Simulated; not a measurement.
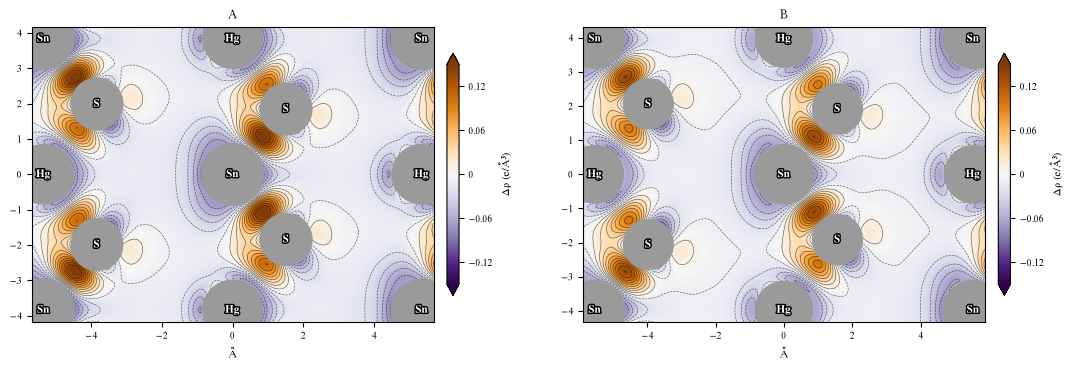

Cu2SnHgS4: deformation density on the (11̄0) plane of the conventional cell at two volumes, with the same fractional coordinates and one colour scale. Grey discs cover the cores. Panel A has 90 % of the volume of panel B.

Space group I-42m. The cell comes from a database of computed structures, not from a measurement.

The calculation used DFT r2SCAN, scalar-relativistic, plane waves, PAW.

Question: How do bonds, bonding charge and pressure respond to this change of volume?

Answer: From B to A, S–Sn goes from 2.47 to 2.39 Å, and Δρ at its midpoint from +0.11 to +0.13 e/Å³.
From B to A, Hg–S goes from 2.59 to 2.50 Å, and Δρ at its midpoint from +0.04 to +0.05 e/Å³.
The pressure is −1.8 GPa in B and 7.1 GPa in A.
Bader charges in B: Cu +0.55, Sn +1.48, Hg +0.56 and S −0.79 e; in A: Cu +0.53, Sn +1.55, Hg +0.55 and S −0.79 e.
The rearranged charge is 0.22 e an atom in B and 0.23 e in A.

Time and hardware: of two timed runs behind this (inputs of 8 atoms), the shorter took 78 s of wall time and the longer 84 s, on 2 threads of Arm Neoverse V1. The hosts were shared with other jobs. The program was a development build.
